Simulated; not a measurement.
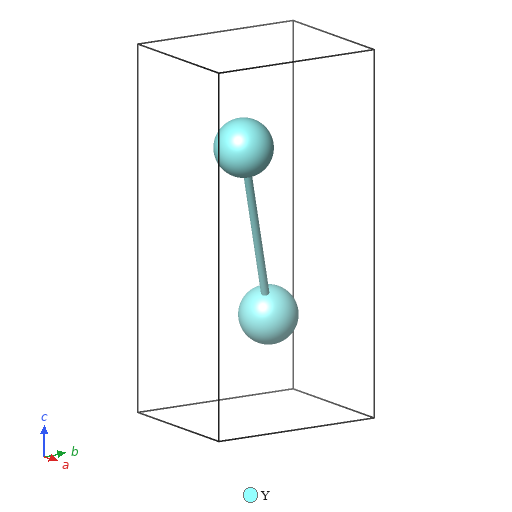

System: Y, space group P6_3/mmc (No. 194). The picture shows the conventional cell.

Starting cell:
```cif
data_structure
_symmetry_space_group_name_H-M 'P 1'
_symmetry_Int_Tables_number 1
_cell_length_a 3.6822
_cell_length_b 3.6822
_cell_length_c 5.6970
_cell_angle_alpha 90.000
_cell_angle_beta 90.000
_cell_angle_gamma 120.000
_cell_volume 66.90
loop_
_atom_site_label
_atom_site_type_symbol
_atom_site_fract_x
_atom_site_fract_y
_atom_site_fract_z
_atom_site_occupancy
Y1 Y 0.33333 0.66667 0.25000 1
Y2 Y 0.66667 0.33333 0.75000 1
```

Computed with an electronic-structure code: elements put in turn on all sites of one element of the given relaxed cell, each crystal relaxed again keeping its symmetry; energy over elements is per atom, over the elements' standard states; plane waves with PAW datasets, Γ-centred k mesh; energies extrapolated to zero smearing. Level: r2SCAN.

wave cutoff 500 eV.

Crystals with magnetic elements were run with spin.

Predict the formation energies of the crystals made by putting other elements on the sites of Y. The cases: Fe; Sb; Ga; Zr; In.

The lowest is Zr, at 0.0006 eV/atom; the next, In, is 0.0140 eV/atom higher.

| element in place of Y | formation energy (eV/atom) | volume per atom (Å³) |
| --- | --- | --- |
| Fe | 0.1679 | 12.26 |
| Sb | 0.4173 | 27.10 |
| Ga | 0.1590 | 17.97 |
| Zr | 0.0006 | 23.51 |
| In | 0.0146 | 26.50 |

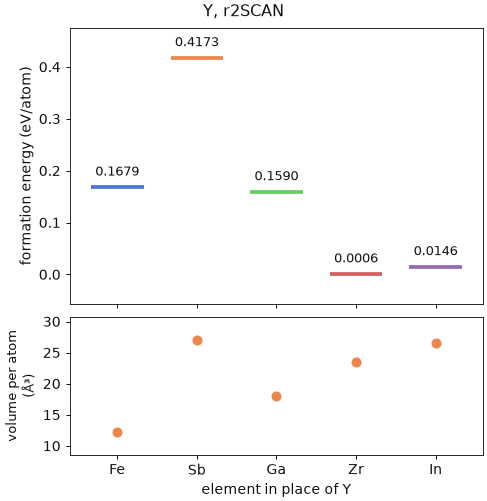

Note: state may not be the lowest.

Cost: 6 timed runs behind this (r2SCAN cell relaxation; inputs of 2 atoms) needed 20 s to 2.7 min of wall time each (median 54 s), on one thread of Arm Neoverse V1 or Intel Xeon 6975P-C (Granite Rapids). Launch command: `dft run input.yaml --threads 1 --pin off --max-ram 2560MiB --backend cpu --events-out ev --progress --plain --runs-dir out`. The hosts were shared, and the program was a development build.
